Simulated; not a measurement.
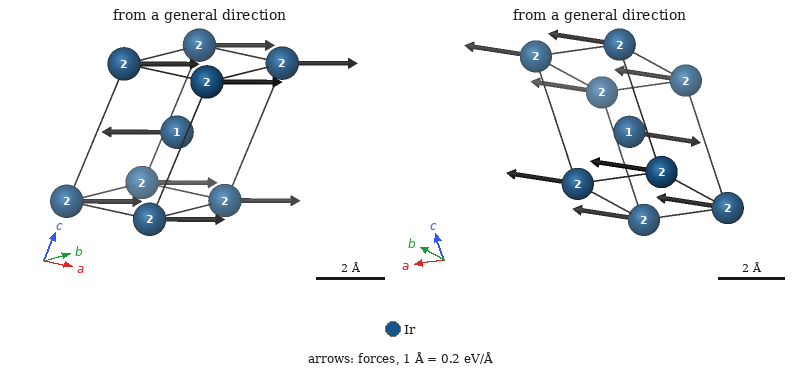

The figure gives a spheres-only picture of the atoms, viewed from two general directions. The parallelepiped is the simulation cell. The arrows are the computed forces on the atoms.

System: Ir. Calculation details: unnamed code, DFT PBE, scalar-relativistic, plane waves, PAW; a 420 eV plane-wave basis, k-grid 24×24×20, Gaussian smearing of 0.15 eV, no spin polarisation.

**Do the forces show a relaxed structure?**

No. The atoms still feel forces of up to about 0.36 eV/Å, far above a usual threshold of 0.01 to 0.03 eV/Å.

**Which atom feels the largest force?**

Ir1 and Ir2, about 0.36 eV/Å.

Provenance: a structure as deposited in the Crystallography Open Database. The cell was then strained or its atoms displaced on purpose. The program was used for an electronic-structure calculation on it.

The PBE single point behind this (2 atoms in its input) took 32 s on 2 threads of Intel Xeon at 2.7 GHz, with a peak memory of 1.6 GiB. The host was shared with other jobs. The program was a development build.
